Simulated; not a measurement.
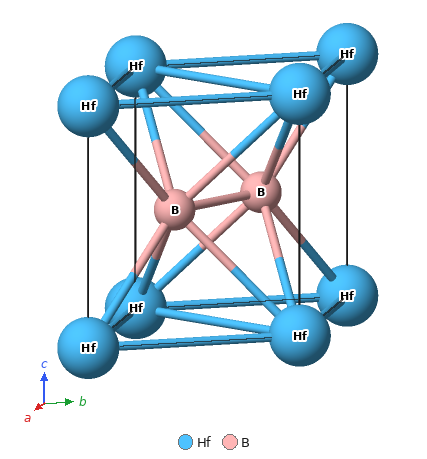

Structure drawing (ball-and-stick), viewed slightly off an axis. The parallelepiped is the conventional unit cell.

Describe the arrangement of the atoms.

The stoichiometry is HfB₂. It is primitive hexagonal, space group P6/mmm (No. 191). It adopts the structure known as AlB₂ type. With Z = 1, the cell contains 1 Hf, 2 B. Around each Hf lie twelve B and six Hf. The coordination shell of B holds six Hf and three B. Some metal-metal contacts may not be counted. The bonds build a three-dimensional framework.

Origin of the cell: a structure as deposited in the Crystallography Open Database. This is the structure after a relaxation with DFT PBE, scalar-relativistic, plane waves, PAW.

Run time: the PBE cell relaxation behind this (3 atoms in its input) needed 43 s (wall time) on one thread of AMD EPYC (Zen 3), with a peak memory of 0.47 GiB. The host was shared with other jobs. The program was a development build.
